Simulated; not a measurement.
System: ZrS₂, space group P-3m1 (No. 164).

Structure:
```yaml
crystal:
  lattice:
    - [3.63502, 0.00000, 0.00000]
    - [-1.81751, 3.14802, 0.00000]
    - [0.00000, 0.00000, 5.72275]
  atoms:
    - { symbol: Zr, position: [0.00000, 0.00000, 0.00000] }
    - { symbol: S, position: [0.33333, 0.66667, 0.25525] }
    - { symbol: S, position: [0.66667, 0.33333, 0.74475] }
```

Calculation: one atom of a crystal moved over a plane, all else fixed, by plane-wave density functional theory with PAW datasets, free energies less that of the undisturbed cell. Level: PBE with D3(BJ), no spin polarisation.

| setting | value |
| --- | --- |
| wave cutoff | 420 eV |
| k mesh | 12×12×6 |
| occupations | Gaussian |
| smearing width | 0.05 eV |
| k shift | (0, 0, 0) (mesh steps) |
| start | relaxed |
| moved atom | 1 |
| direction 1 | (0.7071, 0.7071, 0) (Cartesian unit vector) |
| direction 2 | (0, 0, 1) (Cartesian unit vector) |

Describe the result: the map of the energy change over displacement d2 and displacement d1. The grid: displacement d2 −0.3, −0.15, 0, 0.15, 0.3 Å; displacement d1 −0.3, −0.15, 0, 0.15, 0.3 Å.

At the origin the energy is lower than all eight neighbouring grid points, so a minimum lies at or close to the given structure. The energy change is least, 0.00 eV/cell, at displacement d2 of 0 Å and displacement d1 of 0 Å, and largest, 1.14 eV/cell, at displacement d2 of 0.3 Å and displacement d1 of −0.3 Å (and at equivalent points). Near the origin the softest direction lies along displacement d1; the curvature across the valley is 3.8 times that along it.

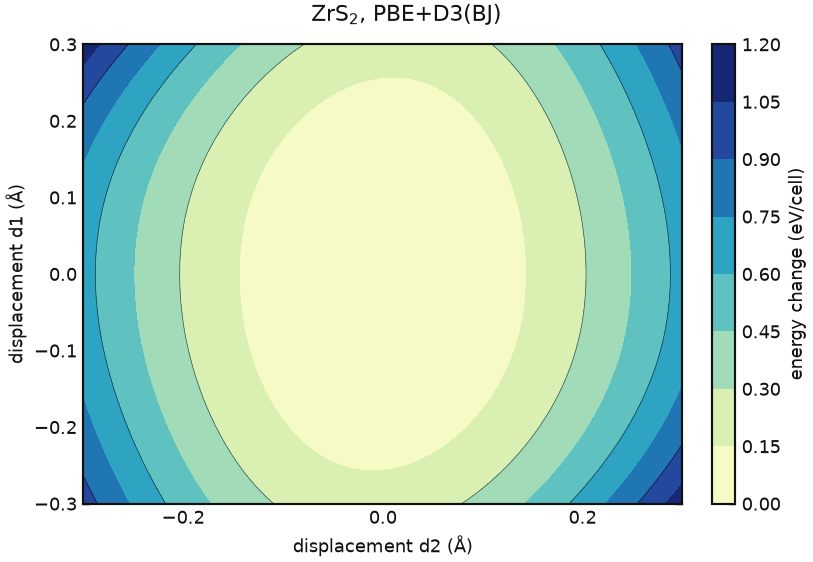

Timing: 13 of the runs behind this (PBE+D3(BJ) single point; inputs of 3 atoms) needed 4.1 to 25 s of wall time each (median 18 s), on 1 to 2 threads of AMD EPYC 7R43 (Zen 3). Launch command of the longest: `dft run input.yaml --threads 2 --pin off --max-ram 5120MiB --backend cpu --events-out ev --progress --plain --runs-dir out`. The hosts were shared with other jobs. The program was a development build.
